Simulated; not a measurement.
## Geometry relaxation of MgO (part 2 of 3)

MgO (8 atoms in the cell); DFT PBE, scalar-relativistic, plane waves, PAW, no spin polarisation; cutoff 420 eV, 1×1×5 k-mesh, Gaussian smearing of 0.05 eV. The structure derives from an entry of the Crystallography Open Database. It belongs to a series of runs on one base structure; here: wire along [1 1 1], 8 atoms a period.

Geometry of the input (Å; fractional positions):
```
10.7000  0.0000  0.0000
0.0000  12.3000  0.0000
0.0000  0.0000  7.3676
Mg 0.5811  0.5000  0.0000
O  0.4189  0.5000  0.8333
Mg 0.4189  0.5000  0.3333
O  0.5811  0.5000  0.5000
Mg 0.5000  0.6223  0.6667
O  0.5000  0.3777  0.1667
Mg 0.5000  0.3777  0.6667
O  0.5000  0.6223  0.1667
```

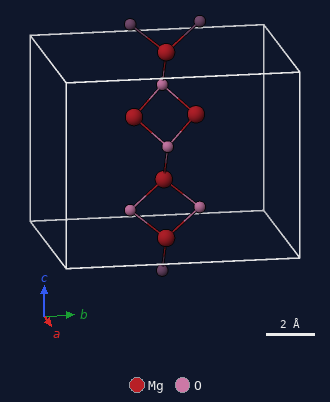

*The geometry at step 5 of the log (ball-and-stick view of the cell of the calculation, with the vacuum cut short, seen slightly off an axis; neighbours outside the cell are drawn fainter).*

**Log, continued**
```
SCF iter   1: F=—  HF=-9972.141438 eV  |F-HF|=—  |Δ(HF+E_count)|=         —  Δρ=7.83e-6  dr2=6.46e-8  ethr=2.40e-7  ⟨swp⟩=4.0  Hψ=867  notcnv=0
eigensolver tolerance schedule: the retry pair's looser diagonalisation over-reported the residual by 2382.63 of it (diagonalisation noise at 0.23 of the residual, at the tolerance the schedule requests for it); recorded, not acted on — ethr = c·dr2/N_el stays at c = 1.0e-1
preconditioner: auto → Resta (q_TF=auto, 1.930 Å⁻¹)  ε∞=1.8  [insulator: Δε(μ)=3.147 eV  Ē_g=10.699 eV  σ=0.050 eV  W_gap=1.00  n_scr=58 (ndim 8)  ℏωp=9.3 eV  f_vac=0.758  D(μ)=0.00/eV (n_scr^D=0)  ε∞_Penn≈1.8  vacuum switching on, ρ_ref=8.3e-3 e/Å³]
SCF iter   2: F=—  HF=-9972.141397 eV  |F-HF|=—  |Δ(HF+E_count)|=   4.10e-5  Δρ=4.17e-6  dr2=2.69e-8  ethr=1.01e-10  ⟨swp⟩=4.0  Hψ=302  notcnv=0
SCF iter   3: F=—  HF=-9972.141397 eV  |F-HF|=—  |Δ(HF+E_count)|=   1.43e-8  Δρ=2.56e-6  dr2=6.35e-9  ethr=4.21e-11  ⟨swp⟩=2.0  Hψ=161  notcnv=0
SCF iter   4: F=—  HF=-9972.141397 eV  |F-HF|=—  |Δ(HF+E_count)|=   1.75e-8  Δρ=1.25e-6  dr2=3.67e-9  ethr=9.92e-12  ⟨swp⟩=2.0  Hψ=209  notcnv=0
SCF iter   5: F=—  HF=-9972.141397 eV  |F-HF|=—  |Δ(HF+E_count)|=   2.59e-9  Δρ=2.42e-7  dr2=2.01e-10  ethr=5.74e-12  ⟨swp⟩=2.0  Hψ=168  notcnv=0
SCF iter   6: F=-9972.141397 eV  HF=-9972.141397 eV  |F-HF|=2.55e-11  |Δ(HF+E_count)|=  3.64e-12  Δρ=8.89e-8  dr2=2.53e-11  ethr=1.00e-12  ⟨swp⟩=7.0  Hψ=686  notcnv=0
SCF 28 converged in 6 iterations: F = -9972.141397 eV  dr2 = 2.53e-11
relax step  28: F+E_penalty+E_count = -9972.14139705 eV  Δ(F+E_penalty+E_count) = +2.848e-4 eV  max|allowed force component| = 1.075e-3 eV/Å  Δτ_max = 0.0000 Å  P = +0.002 GPa  Ω = 510.842 Å³  fix = [a, b, alpha, beta, gamma]  reactions: a +0.006, b +0.001 GPa; beta +0.001 GPa/rad  stress off target by 5.83e-4 GPa on what of the cell is left free  SCF on the basis re-selected at this cell (its energy is not comparable with the rows above)  (6 SCF iters)
```

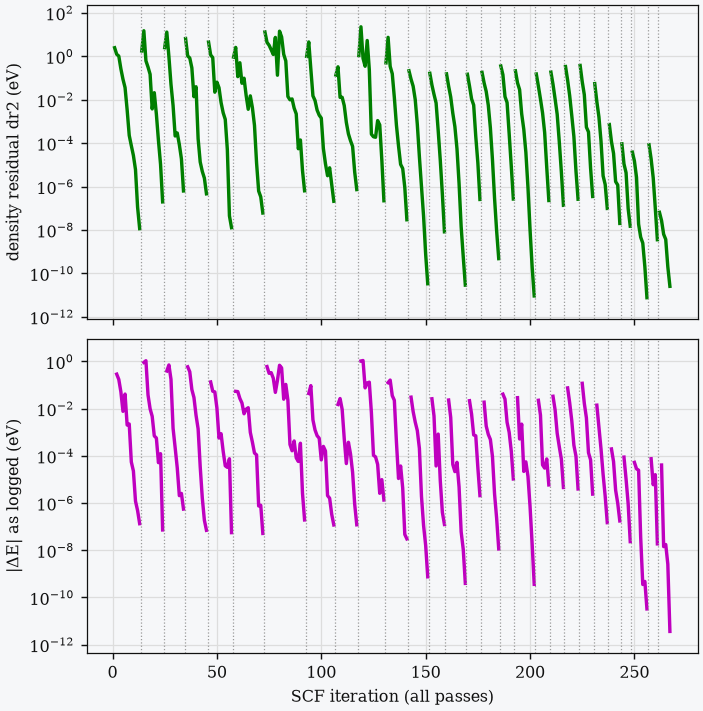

*Convergence of the self-consistent field: density residual dr2 and size of the energy change against the SCF iteration. The dotted lines part the SCF passes of the relaxation: geometry steps, rejected trials and re-solves on a re-selected basis.*

The 28 passes take 5 to 20 iterations each, 267 in all.

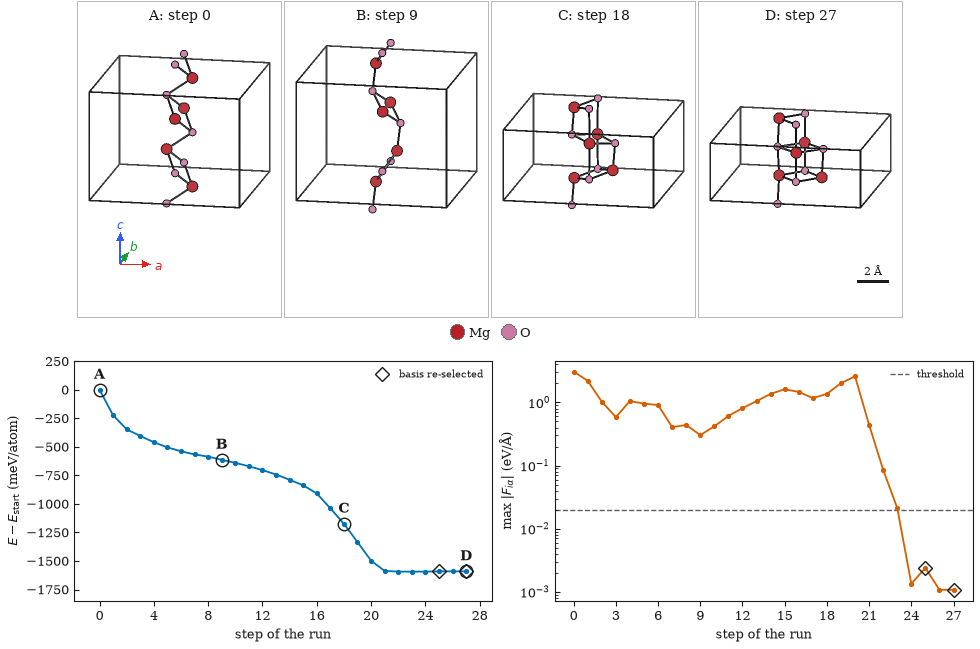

*Frames of the relaxation (ball-and-stick view of the cell of the calculation, with the vacuum cut short, with bonded neighbours outside it, seen slightly off an axis) above the curves, on which the letters mark them (the first geometry is step 0 here and step 1 in the log).*

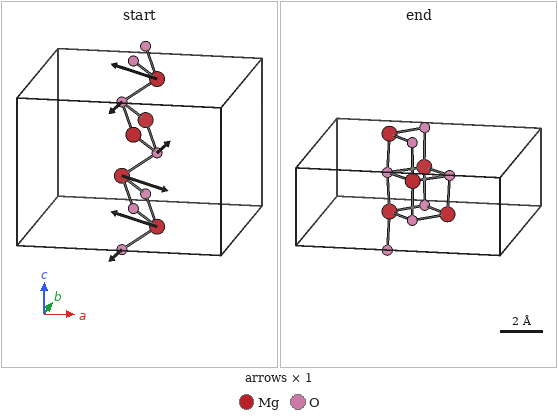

*Before (left) and after (right) the relaxation, at one scale (ball-and-stick view of the cell of the calculation, with the vacuum cut short, with bonded neighbours outside it, seen slightly off an axis). The black arrows give the displacements (without the part carried along by the change of the cell), at true length.*

The largest moves relative to the cell, 2.39 Å, are those of Mg1 and Mg3. By element the largest moves are Mg 2.39 Å, O 0.93 Å. Along the periodic axis the drawn cell goes c 7.368 → 3.881 Å (−47.3 %). Among the contacts that change: Mg1–O2 6.381 → 1.944 Å, Mg5–O8 3.684 → 1.944 Å, Mg1–O6 2.127 → 2.101 Å. New near contacts form: Mg1–O2 (6.38 → 1.94 Å), Mg3–O4 (6.38 → 1.94 Å), Mg5–O8 (3.68 → 1.94 Å), O6–Mg7 (3.68 → 1.94 Å). Among the angles that change: Mg5–O2–Mg7 90.0° → 85.9°, O6–Mg1–O8 90.0° → 94.1°, Mg1–O2–Mg5 90.0° → 87.7°. Over 25 geometry steps the energy falls by 1591 meV per atom. The largest force component goes from 3.1 to 0.0011 eV/Å. 1 further SCF at an unchanged geometry re-selected the plane-wave basis for the new cell. The energy change given includes the shifts at the re-selections in mid-walk, which come without any move. A last SCF at the same geometry on a re-selected plane-wave basis shifts the energy by +0.0 meV per atom. (Atoms are counted from 1 in the order of the input.)

```
basis re-selected at this cell: Δ(F+E_penalty+E_count) = +2.848e-4 eV, ΔP = -0.001 GPa vs the last step (what re-selecting the basis moved, of the pressure what is left beyond the Pulay correction that the steps carried, after the strain that the cell walked since its last selection, with what the two solves' SCF thresholds leave and, on support functions, any second-order correction that the steps lacked; it is no measure of the basis error at this ecutwfc). This SCF's stress stands 5.83e-4 GPa from its target on what of the cell is left free (relax.cell.stress_tol is 3.00e-2 GPa) and its largest allowed force component is 1.08e-3 eV/Å (relax.f_tol is 2.00e-2 eV/Å): within both
WARN: The output density's exchange-correlation potential varies sharply where the density is thin. Do not read a vacuum level from v_tot or v_xc, or from such a field of the output density. On a cell that repeats whose density bears no net charge and no dipole along the vacuum's axis use v_es (v_loc + v_h of the components); under efield.dipole_correction with no amplitude use v_es + v_field, which holds any external_charges[].barrier, or the levels of the report's work_function block, which leave it out; under a non-zero efield.amplitude the vacuum is tilted and has no level; on a cell that repeats and bears such a dipole with no correction it is tilted too, and efield.dipole_correction with no amplitude gives each side of its ramp a level where efield: is served; in a cell that repeats whose density bears a net charge (total_charge, or a fill off its count) it is curved and has none; of a slab under crystal.periodic whose density bears no net charge use v_es, which has a level on each side, short of where the two are joined; of another it falls or rises all the way out and has none; of a slab beside external_charges read slab_vacuum_level instead, which it has where they leave it neutral. The grid or the basis barely resolves most such structure, and the values can differ between equally converged runs; as a rule a tighter scf.convergence.dr2_threshold does not remove it. Where the density itself ripples (under the LDA too) a higher basis.ecutwfc lessens it. The files hold the spikes' plane waves up to the density's cutoff. Files: v_tot_of_output_density and the like, and their columns of v_z.tsv (output.write_potential); v_xc_of_output_density and the like, and their columns of v_comp_z.tsv (output.write_potential_components). Measured: with its Gaussian average of σ = 0.25 Å subtracted twice, the exchange-correlation potential is over 0.1 eV at 2087 of the grid points where the equally averaged density (valence and model cores) is under 1e-3 e/Å³, and 1.28 eV at the most among them, at an averaged density of 4.6e-5 e/Å³. The input density's (outcome.potential() and, of a run that writes arrays, v_tot and v_xc) is over 0.1 eV, so measured, at 2087 points of its own thin density, 1.28 eV at the most. See output.write_potential in the manual, Limitations
SCF converged after 6 iterations
Free energy (F): -9972.141397 eV
Harris-Foulkes:  -9972.141397 eV  (|F-HF|=2.55e-11)
Internal energy: -9972.141397 eV  (E = F + TS)
E sigma→0 (E₀):  -9972.141397 eV
Fermi energy:    -1.616821 eV
--- Per-component energies (eV) ---
  E_band       = -1896.490767
  E_kinetic    = 1012.259896
  E_local      = -26451.757349  (includes V_loc(G=0)·N_el)
  E_nonlocal   = 571.963841
  E_hartree    = 11876.635646
  E_xc         = -416.234493
  E_vxc        = -532.770014  (∫ρ·V_xc dr)
  E_paw        = -1799.485025  (= ΣΔE_a)
  E_vpaw       = -249.467806  (= ΣTr[D̂ρ^β])
  E_aug_tail   = 0.009865  (compensation charges beyond the density's cutoff)
  E_ewald      = 5234.466221
  E_smearing   = -0.000000  (= −TS)
  E_closure    = -0.000000  (closes the sum)
  Σ components = -9972.141397   (vs F -9972.141397, Δ=0.00e0)
--- Forces (eV/Å), atoms counted from 1 ---
  atom   1  Mg    -0.00031648    -0.00000000     0.00107538
  atom   2  O      0.00064941     0.00000000    -0.00025890
  atom   3  Mg     0.00031648     0.00000000    -0.00107538
  atom   4  O     -0.00064941    -0.00000000     0.00025890
  atom   5  Mg     0.00000000     0.00030967     0.00000000
  atom   6  O     -0.00000000     0.00035163    -0.00000000
  atom   7  Mg    -0.00000000    -0.00030967    -0.00000000
  atom   8  O      0.00000000    -0.00035163     0.00000000
  max |Σ_I F_I| component: 3.25e-19 eV/Å
--- Stress (GPa, compression-positive) ---
        0.005778       0.000000      -0.000716
        0.000000       0.000917      -0.000000
       -0.000716      -0.000000       0.000583
  P = ⅓ Tr σ = 0.0024 GPa (0.024 kbar)
--- Band table (eV) ---
  k-point 0: bands = ["-76.0305", "-76.0220", "-76.0217", "-76.0179", "-42.8891", "-42.8470", "-42.8423", "-42.8421", "-42.8250", "-42.8041", "-42.8040", "-42.7841", "-42.7240", "-42.6898", "-42.6895", "-42.6613", "-19.4438", "-18.7412", "-18.7398", "-18.4127", "-5.8619", "-5.8226", "-5.3657", "-4.7070", "-4.7061", "-4.6870", "-4.6858", "-4.1577", "-3.8402", "-3.7882", "-3.7843", "-3.1904", "-0.0432", "1.3316", "1.5453", "1.6490", "2.2925", "2.5732", "2.8661", "3.0331"]
  k-point 1: bands = ["-76.0292", "-76.0220", "-76.0217", "-76.0191", "-42.8868", "-42.8537", "-42.8408", "-42.8406", "-42.8210", "-42.8085", "-42.8084", "-42.7879", "-42.7171", "-42.6887", "-42.6883", "-42.6676", "-19.3063", "-18.6876", "-18.6862", "-18.4620", "-6.1328", "-5.9031", "-5.4973", "-5.4970", "-5.1862", "-4.1473", "-4.1356", "-4.1351", "-3.9865", "-3.6629", "-3.6605", "-3.4288", "0.5367", "1.5953", "1.7907", "1.8960", "2.7427", "2.9090", "3.2380", "3.4056"]
  k-point 2: bands = ["-76.0261", "-76.0222", "-76.0220", "-76.0217", "-42.8795", "-42.8675", "-42.8373", "-42.8371", "-42.8166", "-42.8164", "-42.8106", "-42.7980", "-42.7013", "-42.6869", "-42.6866", "-42.6830", "-18.9770", "-18.6479", "-18.5991", "-18.5976", "-6.4027", "-6.1965", "-6.0923", "-6.0921", "-4.6906", "-4.2629", "-4.0211", "-4.0105", "-3.8119", "-3.8106", "-3.5787", "-3.5783", "1.8006", "2.4247", "2.5461", "2.5756", "3.8028", "3.8737", "3.8766", "3.9195"]
--- Relaxed structure (26 steps of the walk, 26 accepted, 2 SCFs on fresh bases) ---
  F+E_penalty+E_count = -9972.14139705 eV   max|allowed force component| = 1.075e-3 eV/Å   (the final SCF, on the basis selected at the relaxed cell)
  cell:  # Å, volume = 510.8419 Å³
    - [10.7, 0.0, -2.4657286202092804e-111]
    - [0.0, 12.3, 0.0]
    - [-1.6978113989526853e-111, 0.0, 3.8814825609783417]
  atoms:
    - { symbol: Mg, position: [0.3662074892916374, 0.49999999999999994, 0.1666414912812602] }
    - { symbol: O, position: [0.3563041399185844, 0.49999999999999994, 0.666652083165309] }
    - { symbol: Mg, position: [0.6337925107083626, 0.49999999999999994, 0.16669184205207296] }
    - { symbol: O, position: [0.6436958600814153, 0.49999999999999994, 0.6666812501680237] }
    - { symbol: Mg, position: [0.49999999999999994, 0.616376419016439, 0.6666666666666664] }
    - { symbol: O, position: [0.49999999999999994, 0.37501169296281994, 0.16666666666666655] }
    - { symbol: Mg, position: [0.49999999999999994, 0.3836235809835608, 0.6666666666666664] }
    - { symbol: O, position: [0.49999999999999994, 0.62498830703718, 0.16666666666666655] }
--- Löwdin populations: 8 sites ---
  site symbol       q [e]
     0     Mg      8.4248
     1      O      7.4109
     2     Mg      8.4248
     3      O      7.4109
     4     Mg      8.4251
     5      O      7.4108
     6     Mg      8.4251
     7      O      7.4108
  spilling = 0.010261 (of n_electrons = 64.000000)
```

**Trajectory as extended XYZ (Å, eV, eV/Å), 28 frames, from step=1 to step=28**
```
8
Lattice="10.7000 0.0000 0.0000 0.0000 12.3000 0.0000 0.0000 0.0000 7.3676" Properties=species:S:1:pos:R:3:forces:R:3 step=1 energy=-9959.41455 pressure_GPa=-1.52
Mg    6.2183    6.1500    0.0000   -3.0725   0.0000   2.5038
O     4.4817    6.1500    6.1397    2.0672   0.0000  -1.6468
Mg    4.4817    6.1500    2.4559    3.0725   0.0000  -2.5038
O     6.2183    6.1500    3.6838   -2.0672   0.0000   1.6468
Mg    5.3500    7.6539    4.9118    0.0000  -2.1747   0.0000
O     5.3500    4.6461    1.2279    0.0000   0.9938   0.0000
Mg    5.3500    4.6461    4.9118    0.0000   2.1747   0.0000
O     5.3500    7.6539    1.2279    0.0000  -0.9938   0.0000
8
Lattice="10.7000 0.0000 0.0000 0.0000 12.3000 0.0000 0.0000 0.0000 7.3537" Properties=species:S:1:pos:R:3:forces:R:3 step=2 energy=-9961.20396 pressure_GPa=-1.04
Mg    6.0733    6.1500    0.1297   -2.1972   0.0000   1.3494
O     4.5316    6.1500    6.0719    1.5662   0.0000  -0.8678
Mg    4.6267    6.1500    2.3216    2.1972   0.0000  -1.3494
O     6.1684    6.1500    3.7330   -1.5662   0.0000   0.8678
Mg    5.3500    7.5914    4.9025    0.0000  -1.7518   0.0000
O     5.3500    4.5934    1.2256    0.0000   1.0456   0.0000
Mg    5.3500    4.7086    4.9025    0.0000   1.7518   0.0000
O     5.3500    7.7066    1.2256    0.0000  -1.0456   0.0000
8
Lattice="10.7000 0.0000 0.0000 0.0000 12.3000 0.0000 0.0000 0.0000 7.3553" Properties=species:S:1:pos:R:3:forces:R:3 step=3 energy=-9962.18703 pressure_GPa=0.57
Mg    5.8996    6.1500    0.2163   -0.2963   0.0000  -1.0262
O     4.6365    6.1500    6.0399    0.1647   0.0000   0.5024
Mg    4.8004    6.1500    2.2354    0.2963   0.0000   1.0262
O     6.0635    6.1500    3.7671   -0.1647   0.0000  -0.5024
Mg    5.3500    7.4488    4.9035    0.0000   0.6153   0.0000
O     5.3500    4.6646    1.2259    0.0000  -0.6923   0.0000
Mg    5.3500    4.8512    4.9035    0.0000  -0.6153   0.0000
O     5.3500    7.6354    1.2259    0.0000   0.6923   0.0000
8
Lattice="10.7000 0.0000 0.0000 0.0000 12.3000 0.0000 0.0000 0.0000 7.6927" Properties=species:S:1:pos:R:3:forces:R:3 step=4 energy=-9962.65212 pressure_GPa=0.19
Mg    5.7874    6.1500    0.1934   -0.5852   0.0000  -0.3476
O     4.6845    6.1500    6.3007    0.2798   0.0000   0.1324
Mg    4.9126    6.1500    2.3708    0.5852   0.0000   0.3476
O     6.0155    6.1500    3.9563   -0.2798   0.0000  -0.1324
Mg    5.3500    7.4708    5.1285    0.0000   0.0417   0.0000
O     5.3500    4.6230    1.2821    0.0000   0.3284   0.0000
Mg    5.3500    4.8292    5.1285    0.0000  -0.0417   0.0000
O     5.3500    7.6770    1.2821    0.0000  -0.3284   0.0000
8
Lattice="10.7000 0.0000 0.0000 0.0000 12.3000 0.0000 0.0000 0.0000 8.0387" Properties=species:S:1:pos:R:3:forces:R:3 step=5 energy=-9963.08860 pressure_GPa=0.24
Mg    5.6071    6.1500    0.1332   -0.4688   0.0000   1.0502
O     4.7266    6.1500    6.5453   -0.1298   0.0000  -0.3947
Mg    5.0929    6.1500    2.5463    0.4688   0.0000  -1.0502
O     5.9734    6.1500    4.1730    0.1298   0.0000   0.3947
Mg    5.3500    7.4712    5.3591    0.0000   0.0819   0.0000
O     5.3500    4.6659    1.3398    0.0000   0.2638   0.0000
Mg    5.3500    4.8288    5.3591    0.0000  -0.0819   0.0000
O     5.3500    7.6341    1.3398    0.0000  -0.2638   0.0000
8
Lattice="10.7000 0.0000 0.0000 0.0000 12.3000 0.0000 0.0000 0.0000 8.3451" Properties=species:S:1:pos:R:3:forces:R:3 step=6 energy=-9963.45222 pressure_GPa=0.08
Mg    5.4083    6.1500    0.1637   -0.4025   0.0000   0.7973
O     4.7106    6.1500    6.7985    0.1105   0.0000  -0.9533
Mg    5.2917    6.1500    2.6180    0.4025   0.0000  -0.7973
O     5.9894    6.1500    4.3283   -0.1105   0.0000   0.9533
Mg    5.3500    7.4325    5.5634    0.0000   0.2793   0.0000
O     5.3500    4.6675    1.3909    0.0000   0.3804   0.0000
Mg    5.3500    4.8675    5.5634    0.0000  -0.2793   0.0000
O     5.3500    7.6325    1.3909    0.0000  -0.3804   0.0000
8
Lattice="10.7000 0.0000 0.0000 0.0000 12.3000 0.0000 0.0000 0.0000 8.6136" Properties=species:S:1:pos:R:3:forces:R:3 step=7 energy=-9963.72121 pressure_GPa=-0.19
Mg    5.2098    6.1500    0.1855   -0.5247   0.0000  -0.0127
O     4.7433    6.1500    6.9270   -0.0827   0.0000   0.9089
Mg    5.4902    6.1500    2.6857    0.5247   0.0000   0.0127
O     5.9567    6.1500    4.5579    0.0827   0.0000  -0.9089
Mg    5.3500    7.4618    5.7424    0.0000   0.1138   0.0000
O     5.3500    4.6896    1.4356    0.0000   0.4555   0.0000
Mg    5.3500    4.8382    5.7424    0.0000  -0.1138   0.0000
O     5.3500    7.6104    1.4356    0.0000  -0.4555   0.0000
8
Lattice="10.7000 0.0000 0.0000 0.0000 12.3000 0.0000 0.0000 0.0000 8.4994" Properties=species:S:1:pos:R:3:forces:R:3 step=8 energy=-9963.94555 pressure_GPa=-0.16
Mg    5.0103    6.1500    0.1995   -0.3949   0.0000   0.0153
O     4.6352    6.1500    6.8186   -0.0871   0.0000   0.4054
Mg    5.6897    6.1500    2.6337    0.3949   0.0000  -0.0153
O     6.0648    6.1500    4.5139    0.0871   0.0000  -0.4054
Mg    5.3500    7.4540    5.6663    0.0000   0.0255   0.0000
O     5.3500    4.7123    1.4166    0.0000   0.1879   0.0000
Mg    5.3500    4.8460    5.6663    0.0000  -0.0255   0.0000
O     5.3500    7.5877    1.4166    0.0000  -0.1879   0.0000
8
Lattice="10.7000 0.0000 0.0000 0.0000 12.3000 0.0000 0.0000 0.0000 8.3952" Properties=species:S:1:pos:R:3:forces:R:3 step=9 energy=-9964.09816 pressure_GPa=-0.28
Mg    4.8142    6.1500    0.2158   -0.0468   0.0000   0.4392
O     4.5369    6.1500    6.7186    0.0135   0.0000  -0.0212
Mg    5.8858    6.1500    2.5826    0.0468   0.0000  -0.4392
O     6.1631    6.1500    4.4750   -0.0135   0.0000   0.0212
Mg    5.3500    7.4453    5.5968    0.0000  -0.0546   0.0000
O     5.3500    4.7278    1.3992    0.0000   0.2410   0.0000
Mg    5.3500    4.8547    5.5968    0.0000   0.0546   0.0000
O     5.3500    7.5722    1.3992    0.0000  -0.2410   0.0000
```

The PBE cell relaxation behind this (8 atoms in its input) took 2.6 min on 4 threads of Arm Neoverse N1, with a peak memory of 1 GiB. Command: `dft run input.yaml --threads 4 --pin off --max-ram 11264MiB --backend cpu --events-out ev --progress --plain --runs-dir out`. The host was shared, so the time is rough. The program was a development build.
